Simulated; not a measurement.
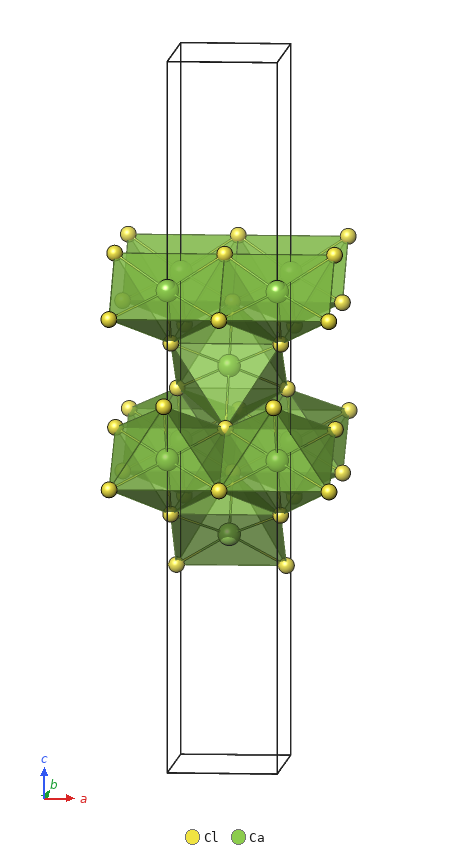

The image is a polyhedral drawing of a crystal, viewed from the side at a slight tilt. The lines enclose the simulation cell; boundary atoms appear with their images. Some atoms of the next cells are drawn as well.

CaCl₂, a = 4.12 Å, b = 6.19 Å, c = 26.77 Å, α = 90.00°, β = 90.00°, γ = 90.00°.

Results below were computed with DFT PBEsol, scalar-relativistic, plane waves, PAW; the settings were a 420 eV plane-wave basis, a 7×5×1 k-point grid, Gaussian smearing of 0.05 eV, no spin polarisation.

Question: Is the electronic structure metallic or gapped?

Answer: An insulator at this level, with a gap of 5.30 eV on the k-mesh (the true edges may lie between mesh points, so the gap can be somewhat smaller).

It derives from a structure based on an entry of the Crystallography Open Database, from which, or from its relaxed cell, a slab was cut. The atoms were relaxed in a fixed cell with DFT PBEsol, scalar-relativistic, plane waves, PAW.

Run time: the PBEsol relaxation behind this (12 atoms in its input) needed 3.1 min of wall time on one thread (processor not recorded). The program was a development build.
